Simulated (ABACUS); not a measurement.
## A series of single points on HfTe$_{2}$

System: HfTe$_{2}$ (P-3m1, 3 atoms in the cell).
Method: Kohn-Sham DFT of a periodic cell, PBEsol, PseudoDojo NC SR 0.4.1 PBEsol standard, no spin polarisation (ABACUS 3.10.1).

The 7 runs differ only in the geometry, by an even scaling of the cell at fixed fractional positions. The structure derives from a Materials Project entry.

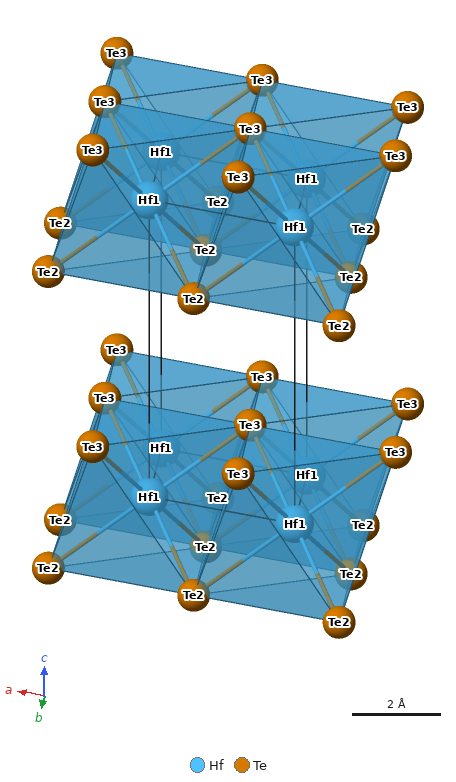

Figure 1. The structure of run 4 (polyhedral view of the cell of the calculation, seen at an oblique angle; polyhedra are completed across the faces of the cell; atoms are numbered from 1 in the order of the input). An atom can appear more than once, as a periodic image.

**The input of run 4**
```
INPUT_PARAMETERS
suffix              HfTe2
calculation         scf
basis_type          pw
pseudo_dir          ./
symmetry            1
dft_functional      pbesol
ecutwfc             83
pseudo_rcut         7
nspin               1
nbands              27
ks_solver           dav
smearing_method     fd
smearing_sigma      0.00367493
scf_thr             1e-08
scf_nmax            100
mixing_type         broyden
mixing_beta         0.7
cal_force           1
cal_stress          1
kpar                4
```

**File STRU of run 4**
```
ATOMIC_SPECIES
Hf 178.4900 Hf.upf
Te 127.6000 Te.upf

LATTICE_CONSTANT
1.8897261246

LATTICE_VECTORS
3.9924001523 0.0000000000 0.0000000000
-1.9962000762 3.4575199540 0.0000000000
0.0000000000 0.0000000000 7.0323627100

ATOMIC_POSITIONS
Direct

Hf
0.0
1
0.0000000000 0.0000000000 0.0000000000 1 1 1

Te
0.0
2
0.6666666667 0.3333333333 0.7526993500 1 1 1
0.3333333333 0.6666666667 0.2473006500 1 1 1
```

**File KPT of run 4**
```
K_POINTS
0
Gamma
8 8 4 0 0 0
```

Command:
```bash
OMP_NUM_THREADS=1 mpirun -np 4 abacus > log
```

Run 2 differs from it as follows:
```diff
-3.9924001523 0.0000000000 0.0000000000
--1.9962000762 3.4575199540 0.0000000000
-0.0000000000 0.0000000000 7.0323627100
+3.9384421845 0.0000000000 0.0000000000
+-1.9692210923 3.4107909831 0.0000000000
+0.0000000000 0.0000000000 6.9373191306
```

**Results, with one run withheld**

| run | volume per atom (Å³) | free energy per atom, from the lowest run given (meV) | pressure (GPa) |
| --- | --- | --- | --- |
| 1 | 30.416 | 4.72 | 1.98 |
| 2 | 31.063 | ? | ? |
| 3 | 31.711 | 0.00 | −0.75 |
| 4 | 32.358 | 5.38 | −1.93 |
| 5 | 33.005 | 15.27 | −2.98 |
| 6 | 33.652 | 29.20 | −3.92 |
| 7 | 34.299 | 46.77 | −4.78 |

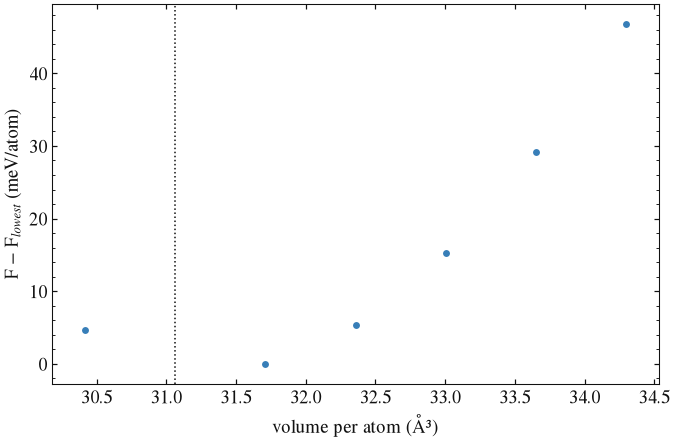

Figure 2. Free energy per atom of the runs given; the dotted line marks run 2.

Fit the runs given and predict run 2.

A cubic polynomial in V^(−2/3) (the Birch–Murnaghan form), fitted to the 6 runs given, misses them by at most 0.01 meV per atom. With x = V^(−2/3) − 0.09813 Å⁻², it reads F = 7.6088 − 6838.2 x + 1.3755e+06 x² + 4.5739e+05 x³ (meV per atom). At run 2 it gives −0.41 meV per atom, and the run itself gives −0.40. The slope of the fit gives a pressure −dF/dV of 0.56 GPa there, and the run prints 0.54 GPa. The fit has its minimum at 31.334 Å³ per atom, where V d²F/dV² gives 63.4 GPa. Cell shape and fractional positions are held, so this is the stiffness under even scaling; the relaxed bulk modulus wasn't computed and can be far lower in a crystal of layers, chains or molecules like this one.

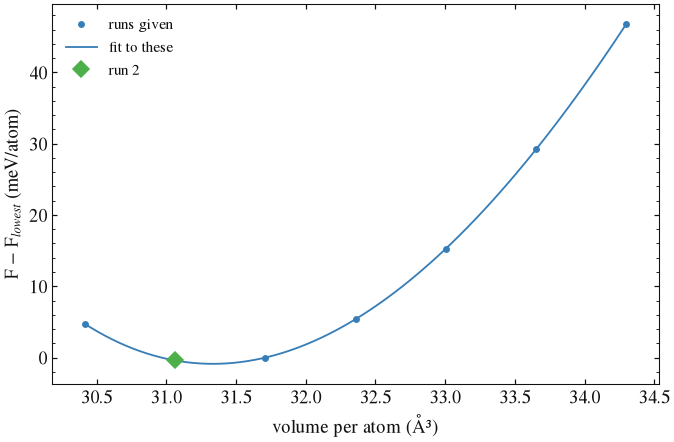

Figure 3. The fit and the withheld run.

**Some lines of the output (run 2)**
```
[...]
                             Volume (A^3) = 93.1903
 E_Fermi        0.7101936885         9.6626808475
 E_Fermi        0.6881219404         9.3623793083
 E_Fermi        0.7071995136         9.6219430082
 E_Fermi        0.7013844477         9.5428249768
 E_Fermi        0.7015817157         9.5455089459
 E_Fermi        0.7017767399         9.5481623869
 E_Fermi        0.7017366250         9.5476165950
 E_KS(sigma->0) -531.6559878782      -7233.5508109627
 E_Fermi        0.7017471180         9.5477593599
 final etot is -7233.5540157 eV
 EFERMI = 9.5477593599 eV
 TOTAL-PRESSURE: 5.437840 KBAR
 !FINAL_ETOT_IS -7233.5540156647466574 eV
```

Notes: Spin–orbit coupling is left out, which matters for Hf.

Cost: 7 timed runs behind this (PBEsol equation of state; inputs of 3 atoms) took 28 to 46 s of wall time each (median 35 s), on 4 MPI ranks of AMD EPYC 7R43 (Zen 3). The hosts were shared with other jobs.
